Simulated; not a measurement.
**Run report: InSe, band-structure calculation (part 2 of 2)**

Continued. System: InSe (R3m, 4 atoms in the cell). Method: DFT, PBEsol, PAW with the program's default frozen-core files, scalar-relativistic, no spin polarisation; cutoff 420 eV, 7×7×7 k-mesh, Fermi–Dirac smearing of 0.01 eV. The structure derives from an entry of the Crystallography Open Database. It belongs to a series of runs on one base structure; here: PAW files in place of LAPW.

Geometry of the input (Å; fractional positions):
```
2.0000  1.1547  8.3167
-2.0000  1.1547  8.3167
0.0000  -2.3094  8.3167
In 0.0000  0.0000  0.0000
In 0.1122  0.1122  0.1122
Se 0.6155  0.6155  0.6155
Se 0.8300  0.8300  0.8300
```

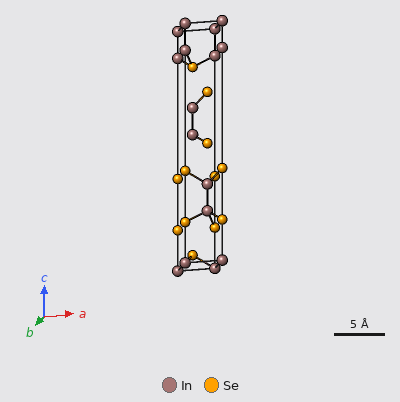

The structure as given in the input (ball-and-stick view of the cell 3 times as large as that of the calculation, set on its symmetry axes, seen at an oblique angle).

### Output, continued
```
--- PAW observables at the nuclei: V_zz in 10²¹ V/m², potentials from the cell's mean, atoms counted from 1 ---
  atom   1  In V_zz =   -10.469685   η = 0.0000   by run symmetry: allowed
            electrostatic potential = -7935.933713 V   contact ρ = 1131365.614825 e/Å³
  atom   2  In V_zz =   -10.482843   η = 0.0000   by run symmetry: allowed
            electrostatic potential = -7935.934637 V   contact ρ = 1131365.604141 e/Å³
  atom   3  Se V_zz =    -5.954395   η = 0.0000   by run symmetry: allowed
            electrostatic potential = -4709.877173 V   contact ρ = 262403.947619 e/Å³
  atom   4  Se V_zz =    -6.368911   η = 0.0000   by run symmetry: allowed
            electrostatic potential = -4709.875712 V   contact ρ = 262403.741095 e/Å³
--- Band table (eV; the first three rows and the last of 44) ---
  k-point 0: bands = ["-40.1978", "-40.1978", "-40.1959", "-40.1959", "-40.1711", "-40.1711", "-40.1706", "-40.1706", "-40.1611", "-40.1610", "-7.4139", "-7.2283", "-7.2283", "-7.1472", "-7.1472", "-7.1302", "-7.1302", "-6.9555", "-6.9555", "-6.9531", "-6.2804", "-5.8080", "0.9278", "3.9020", "5.7259", "6.0086", "6.0086", "6.1419", "6.1419", "9.0693", "9.3537", "11.6784", "11.6784", "12.4024", "12.7688"]
  k-point 1: bands = ["-40.1978", "-40.1977", "-40.1959", "-40.1959", "-40.1711", "-40.1711", "-40.1707", "-40.1706", "-40.1611", "-40.1610", "-7.4212", "-7.3038", "-7.2345", "-7.2247", "-7.1358", "-7.1325", "-7.1200", "-6.9945", "-6.9573", "-6.8838", "-6.0463", "-5.6192", "1.0795", "3.5025", "4.8092", "5.6011", "5.7541", "5.9319", "6.2230", "9.4168", "10.0845", "10.9225", "11.8629", "11.9588", "12.8710"]
  k-point 2: bands = ["-40.1977", "-40.1976", "-40.1959", "-40.1957", "-40.1712", "-40.1711", "-40.1707", "-40.1706", "-40.1610", "-40.1609", "-7.4954", "-7.3729", "-7.3508", "-7.2220", "-7.1485", "-7.0999", "-7.0914", "-7.0123", "-6.9605", "-6.8276", "-5.5291", "-5.1906", "1.2758", "2.5532", "3.5540", "5.2980", "5.3001", "5.4867", "6.2531", "9.0262", "9.4100", "11.1479", "11.5743", "12.0747", "13.7408"]
  k-point 43: bands = ["-40.1978", "-40.1977", "-40.1959", "-40.1959", "-40.1711", "-40.1711", "-40.1707", "-40.1706", "-40.1611", "-40.1610", "-7.4187", "-7.2932", "-7.2496", "-7.2250", "-7.1358", "-7.1324", "-7.1201", "-6.9995", "-6.9571", "-6.8837", "-5.9166", "-5.7595", "1.3717", "3.0133", "4.9116", "5.1239", "5.6785", "6.0188", "7.1980", "8.7789", "10.1124", "10.9934", "11.7499", "12.0789", "13.3608"]
--- Löwdin populations: 4 sites ---
  site symbol       q [e]
     0     In     12.7864
     1     In     12.7856
     2     Se     16.1640
     3     Se     16.1583
  spilling = 0.001824 (of n_electrons = 58.000000)
--- Bader charges: 4 sites ---
  site symbol  charge [e]  shift [e]
     0     In      0.6663     0.0018
     1     In      0.6657     0.0018
     2     Se     -0.6656     0.0018
     3     Se     -0.6664     0.0018
  estimated error of the sums over rays = 3.3e-4 e
```

### File bader_charges.tsv
```
# site	symbol	x_ang	y_ang	z_ang	partial_charge_e	electrons	volume_ang3	relative_density_drop	shared_charge_e	partial_wave_shift_e
# quadrature_error_electrons = 3.3e-4
0	In	0.0000	0.0000	0.0000	0.66627	48.33373	24.99	-	0.66627	0.00176
1	In	0.0000	0.0000	2.7994	0.66569	48.33431	25.11	-	0.66569	0.00175
2	Se	0.0000	0.0000	15.3567	-0.66555	34.66555	32.69	-	-0.66555	0.00176
3	Se	0.0000	0.0000	20.7085	-0.66640	34.66640	32.44	-	-0.66640	0.00175
```

### File dos.tsv
```
# E-E_F[eV]	g_bin_mean(E)[states/eV]	N(E)
# format = dft-dos/2
# fermi_ev = 7.537268
# fermi_mp_grid = 7 7 7
# fermi_mp_shift = 0 0 0
# g_bin_mean(E): the states in a bin one row spacing wide, centred on E, divided by that spacing. States that the method places at a single energy (under output.dos.method: tetrahedron, those of a tetrahedron whose four corners have one energy) are counted whole in the row whose bin holds that energy (on the edge of two bins, in the lower row). The sum of g_bin_mean over a run of rows, times the row spacing, is the number of states from half a spacing under the first of them to half a spacing over the last (a plain sum, not the trapezoid rule).
-14.000000	0.000000e0	4.000000e1
-13.800000	5.798419e-2	4.000006e1
-13.600000	6.333027e-1	4.005987e1
-13.400000	1.045460e0	4.022294e1
-13.200000	1.812952e0	4.052149e1
-13.000000	2.160547e0	4.091484e1
-12.800000	2.699950e0	4.139612e1
-12.600000	4.426310e0	4.204347e1
-12.400000	6.050062e0	4.315056e1
-12.200000	1.113434e0	4.400000e1
-12.000000	0.000000e0	4.400000e1
-11.800000	0.000000e0	4.400000e1
-11.600000	0.000000e0	4.400000e1
-11.400000	0.000000e0	4.400000e1
-11.200000	0.000000e0	4.400000e1
-11.000000	0.000000e0	4.400000e1
-10.800000	0.000000e0	4.400000e1
-10.600000	0.000000e0	4.400000e1
-10.400000	0.000000e0	4.400000e1
-10.200000	0.000000e0	4.400000e1
-10.000000	0.000000e0	4.400000e1
-9.800000	0.000000e0	4.400000e1
-9.600000	0.000000e0	4.400000e1
-9.400000	0.000000e0	4.400000e1
-9.200000	0.000000e0	4.400000e1
-9.000000	0.000000e0	4.400000e1
-8.800000	0.000000e0	4.400000e1
-8.600000	0.000000e0	4.400000e1
-8.400000	0.000000e0	4.400000e1
-8.200000	0.000000e0	4.400000e1
-8.000000	0.000000e0	4.400000e1
-7.800000	0.000000e0	4.400000e1
-7.600000	0.000000e0	4.400000e1
-7.400000	0.000000e0	4.400000e1
-7.200000	0.000000e0	4.400000e1
-7.000000	0.000000e0	4.400000e1
-6.800000	0.000000e0	4.400000e1
-6.600000	2.303370e0	4.404110e1
-6.400000	4.882506e0	4.499834e1
-6.200000	2.814124e0	4.593555e1
-6.000000	5.887765e-2	4.600000e1
-5.800000	2.805351e0	4.620514e1
-5.600000	1.805680e0	4.677194e1
-5.400000	1.001379e0	4.704904e1
-5.200000	7.905474e-1	4.721479e1
-5.000000	7.302250e-1	4.736694e1
-4.800000	7.195215e-1	4.750820e1
-4.600000	9.616956e-1	4.766295e1
-4.400000	5.878228e-1	4.784451e1
-4.200000	3.185235e-1	4.792789e1
-4.000000	2.629667e0	4.812679e1
-3.800000	3.553307e0	4.882224e1
-3.600000	2.611484e0	4.946340e1
-3.400000	1.668413e0	4.990892e1
-3.200000	2.619215e0	5.024233e1
-3.000000	3.921780e0	5.095485e1
-2.800000	4.250357e0	5.182725e1
-2.600000	3.982494e0	5.259545e1
-2.400000	4.793351e0	5.341913e1
-2.200000	4.546970e0	5.446383e1
-2.000000	3.010058e0	5.521856e1
-1.800000	3.943810e0	5.584204e1
-1.600000	2.833850e0	5.657398e1
-1.400000	1.871224e0	5.703546e1
-1.200000	1.797179e0	5.741546e1
-1.000000	9.572942e-1	5.766577e1
-0.800000	6.130144e-1	5.782362e1
-0.600000	3.699175e-1	5.791888e1
-0.400000	2.469928e-1	5.797716e1
-0.200000	0.000000e0	5.800000e1
0.000000	0.000000e0	5.800000e1
0.200000	0.000000e0	5.800000e1
0.400000	3.882043e-3	5.800012e1
0.600000	1.862269e-2	5.800217e1
0.800000	4.096116e-2	5.800794e1
1.000000	2.402895e-1	5.802198e1
1.200000	8.936946e-1	5.813576e1
1.400000	1.733465e0	5.837184e1
1.600000	4.519745e0	5.897803e1
1.800000	4.389293e0	5.993058e1
2.000000	3.623057e0	6.073022e1
2.200000	2.258570e0	6.138301e1
2.400000	1.301694e0	6.167619e1
2.600000	9.767259e-1	6.200000e1
2.800000	2.896193e-2	6.200007e1
3.000000	4.388838e-1	6.203516e1
3.200000	1.811495e0	6.221589e1
3.400000	4.972365e0	6.296635e1
3.600000	2.946652e0	6.386173e1
3.800000	2.261634e0	6.420527e1
4.000000	4.555403e0	6.488935e1
4.200000	5.280623e0	6.591090e1
4.400000	4.958322e0	6.697018e1
4.600000	1.294691e0	6.761527e1
4.800000	6.750445e-1	6.778427e1
5.000000	4.357656e-1	6.789283e1
5.200000	9.121051e-1	6.801465e1
5.400000	1.297786e0	6.823259e1
5.600000	2.111798e0	6.855662e1
5.800000	2.340082e0	6.903342e1
6.000000	2.142890e0	6.951696e1
6.200000	1.006724e0	6.981345e1
6.400000	3.996927e-1	6.994329e1
6.600000	1.244396e-1	6.999163e1
6.800000	4.641576e-3	7.000000e1
7.000000	0.000000e0	7.000000e1
7.200000	0.000000e0	7.000000e1
7.400000	0.000000e0	7.000000e1
7.600000	0.000000e0	7.000000e1
7.800000	0.000000e0	7.000000e1
8.000000	0.000000e0	7.000000e1
```

### File populations.tsv
```
# site	symbol	l	j	q
# orbitals = lowdin
# n_electrons = 58.000000
# spilling = 0.001824
0	In	0_5S	-	1.134397
0	In	1_5P	-	1.666522
0	In	2_4D	-	9.985472
1	In	0_5S	-	1.134896
1	In	1_5P	-	1.665298
1	In	2_4D	-	9.985388
2	Se	0_4S	-	1.751456
2	Se	1_4P	-	4.412843
2	Se	2_3D	-	9.999681
3	Se	0_4S	-	1.749579
3	Se	1_4P	-	4.408920
3	Se	2_3D	-	9.999754
```

### File rho_z.tsv
```
# z_ang	rho[e/angstrom^3]
# format = dft-planar-average/11
# lattice	1.999999650	1.154700336	8.316670000
# lattice	-1.999999650	1.154700336	8.316670000
# lattice	0.000000000	-2.309400673	8.316670000
# sites	4
# site	49	0.000000000	0.000000000	0.000000000
# site	49	0.000000000	0.000000000	2.799391122
# site	34	0.000000000	0.000000000	15.356731155
# site	34	0.000000000	0.000000000	20.708508300
0.000000	6.966260e-1
0.319680	7.012845e-1
0.639360	6.775732e-1
0.959040	6.164299e-1
1.278720	5.239880e-1
1.598400	4.174226e-1
1.918079	3.159397e-1
2.237759	2.334451e-1
2.557439	1.760696e-1
2.877119	1.438663e-1
3.196799	1.327033e-1
3.516479	1.395254e-1
3.836159	1.684937e-1
4.155839	2.323564e-1
4.475519	3.471315e-1
4.795199	5.050060e-1
5.114878	6.440312e-1
5.434558	6.856229e-1
5.754238	6.279754e-1
6.073918	5.621012e-1
6.393598	5.783185e-1
6.713278	6.821565e-1
7.032958	7.924292e-1
7.352638	8.218240e-1
7.672318	7.699991e-1
7.991998	7.088974e-1
8.311678	6.879189e-1
```

### File v_z.tsv
```
# z_ang	v_es[eV]	v_tot[eV]
# format = dft-planar-average/11
# xc	pbesol
# density_cutoff_ev	1680
# datasets	In=:simpson_from_first_knot:soft:shift=-803670	Se=:simpson_from_first_knot:soft:shift=-935943
# lattice	1.999999650	1.154700336	8.316670000
# lattice	-1.999999650	1.154700336	8.316670000
# lattice	0.000000000	-2.309400673	8.316670000
# sites	4
# site	49	0.000000000	0.000000000	0.000000000
# site	49	0.000000000	0.000000000	2.799391122
# site	34	0.000000000	0.000000000	15.356731155
# site	34	0.000000000	0.000000000	20.708508300
0.000000	1.241703e0	-9.690270e0
0.319680	1.346891e0	-9.430560e0
0.639360	1.813629e0	-8.691488e0
0.959040	2.512481e0	-7.610187e0
1.278720	3.323893e0	-6.334998e0
1.598400	4.246576e0	-4.905502e0
1.918079	5.272803e0	-3.371266e0
2.237759	6.309608e0	-1.872143e0
2.557439	7.227237e0	-5.760674e-1
2.877119	7.902323e0	3.625429e-1
3.196799	8.271637e0	8.538283e-1
3.516479	8.375013e0	9.394002e-1
3.836159	8.340980e0	7.794888e-1
4.155839	8.258318e0	4.971680e-1
4.475519	8.100961e0	8.370975e-2
4.795199	7.778969e0	-5.384995e-1
5.114878	7.265999e0	-1.368558e0
5.434558	6.678836e0	-2.260790e0
5.754238	6.133146e0	-3.092855e0
6.073918	5.621933e0	-3.880086e0
6.393598	5.053981e0	-4.722244e0
6.713278	4.427330e0	-5.633338e0
7.032958	3.824709e0	-6.522099e0
7.352638	3.249600e0	-7.348941e0
7.672318	2.648884e0	-8.147180e0
7.991998	2.023049e0	-8.906251e0
8.311678	1.499804e0	-9.478992e0
```

### Summary

| quantity | value |
| --- | --- |
| outcome | converged |
| space group (tolerance 0.01 Å) | R3m (160) |
| electrons treated | 58 |
| free energy | −21901.1546 eV |
| Fermi energy | 7.537 eV |
| gap on the k-point mesh | 0.67 eV |
| pressure | 0.25 GPa |
| field gradient V_zz (10²¹ V/m²) | In −10.47, In −10.48, Se −5.95, Se −6.37 |
| largest force (length of the vector) | 0.153 eV/Å |
| hardware | 1 thread of Intel Xeon (Granite Rapids), 64 GiB of memory available, shared host |
| wall time | 45 s |
| peak memory | 0.6 GiB |

Warnings of the run: the field gradients leave out spin–orbit coupling.
